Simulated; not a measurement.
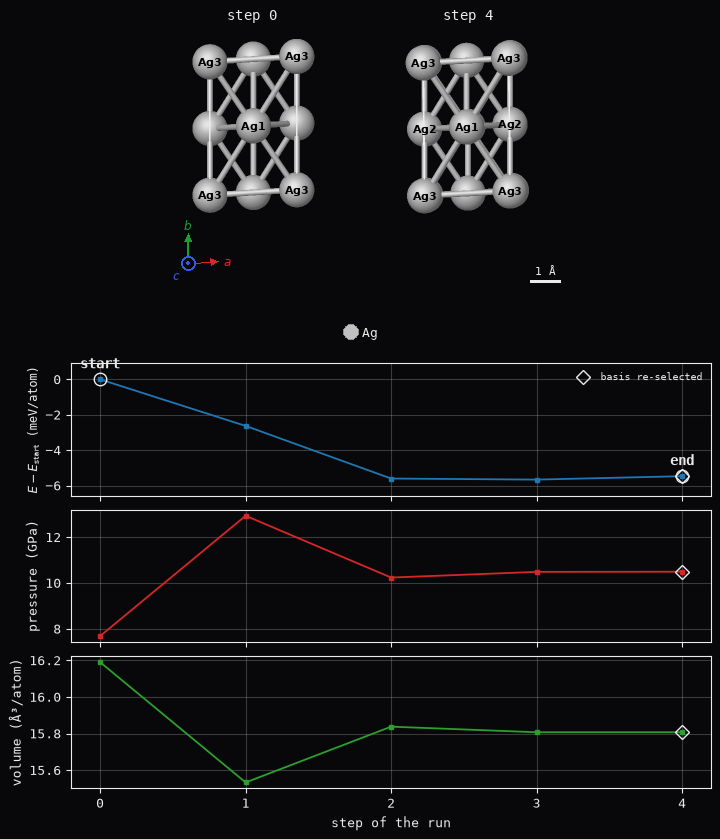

First and last geometry of a relaxation of a crystal of Ag (set up in R-3m), with the history of the run. A ball-and-stick model of the reduced cell, seen along the c axis. Lengths and directions refer to the drawn axes.

Case: film's bulk on the substrate's plane, third vector and atoms relaxed.

Level of theory: DFT PBE+D3(BJ), scalar-relativistic, plane waves, PAW. Set-up: plane-wave cutoff 420 eV; k-point mesh 9 × 9 × 14; occupations gaussian; smearing width 0.1 eV; no spin polarisation; cell relaxed at fixed a, b, gamma; force threshold 0.01 eV/Å; at most 50 steps.

What do the curves and the structures tell?

Answer. It converged. The energy falls by 5.5 meV per atom in 3 accepted moves (4 points after the start). All forces vanish by symmetry, so only the cell relaxes. The pressure goes from 7.69 to 10.49 GPa. The SCF was repeated once at an unchanged geometry on a basis and grid sized afresh for the cell, which shifted the energy by 0.2 meV per atom at most. The atoms keep their places relative to the cell (all moves are under 0.005 Å). Cell: a 2.962 → 2.913 Å (−1.7 %), b = c 4.867 → 4.835 Å (−0.6 %), α 68.3° → 68.8°, β 84.8° → 85.8°, γ 84.8° → 85.8°. Volume −2.4 %. Some distances before and after: Ag–Ag 2.962 → 2.911 Å. The space group, which depends on the tolerance, stays R-3m (No. 166).

```csv
step,"E − E(0), meV/atom","pressure, GPa","volume, Å³/atom",note
0,0.00,7.69,16.190,
1,-2.63,12.94,15.533,
2,-5.60,10.24,15.838,
3,-5.66,10.49,15.807,
4,-5.47,10.49,15.807,"same geometry, new basis"
```

The PBE+D3(BJ) cell relaxation behind this (4 atoms in its input) took 17 s of wall time on 8 threads of Intel Xeon 6975P-C (Granite Rapids), with a peak memory of 1 GiB. Command: `dft run input.yaml --threads 8 --pin off --max-ram 20480MiB --backend cpu --events-out ev --progress --plain --runs-dir out`. The host was shared with other jobs. The program was a development build.
